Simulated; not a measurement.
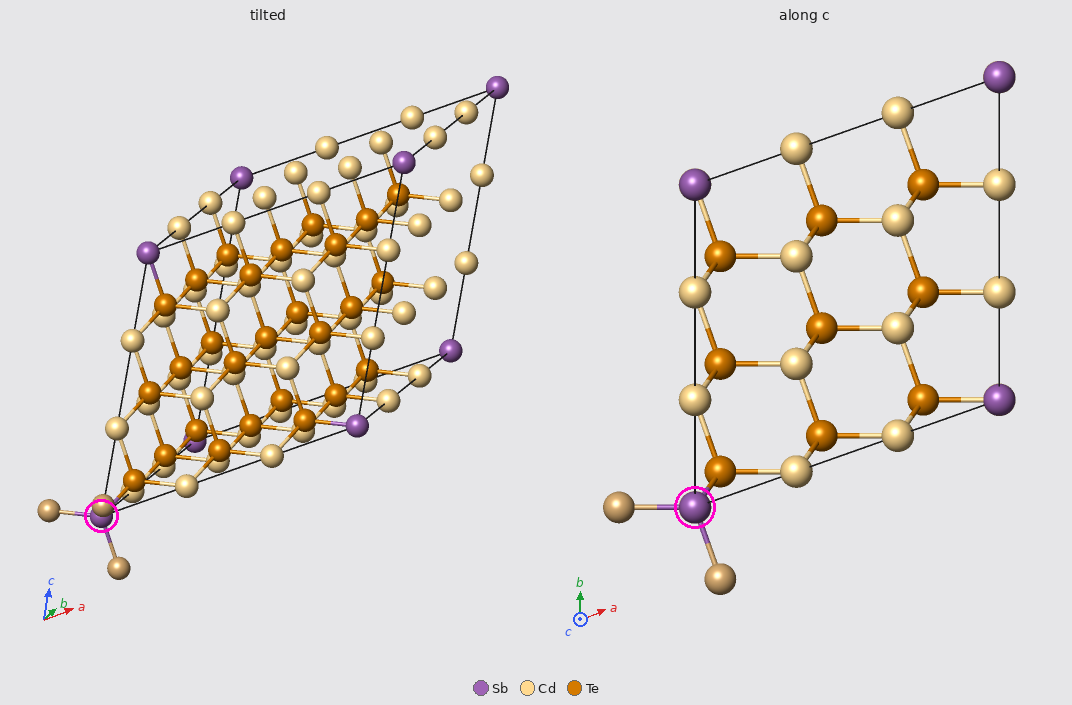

Structure drawing (ball-and-stick), viewed slightly off an axis and along the c axis. Thin lines show the simulation cell, with boundary atoms drawn in all their periodic places. The neighbours of the ringed atom that lie outside the box are added in fainter colours.

The box has a = 13.598 Å, b = 13.598 Å, c = 13.598 Å, α = 60.00°, β = 60.00°, γ = 60.00°.

Connected in the drawing: Cd–Te up to 3.50 Å, Sb–Te up to 3.50 Å (cut-off distances).

The composition is Cd$_{26}$SbTe$_{27}$.

Lattice type?

Face-centred cubic.

Give the coordination environment of Cd.

Four Te in a tetrahedral arrangement at about 2.8 Å.

How far does the bonding extend?

The bonds build a three-dimensional framework.

Provenance: a structure as deposited in the Crystallography Open Database, repeated into a supercell with a point defect put in. Earlier steps of the study may have refined or changed the cell and positions. It went into a calculation with the program.

At this level of theory the cell isn't at rest (compressed, at 5 GPa and force components up to 0.6 eV/Å), so its distances can differ from those at equilibrium, the more so the softer the solid.

Time and hardware: a run of the calculation behind this (54 atoms in its input) needed 3.1 min on 4 threads of Arm Neoverse V1, with a peak memory of 6 GiB. Launch command: `dft run input.yaml --threads 4 --pin off --max-ram 10240MiB --backend cpu --events-out ev --progress --plain --runs-dir out`. The host was shared, and the program was a development build.
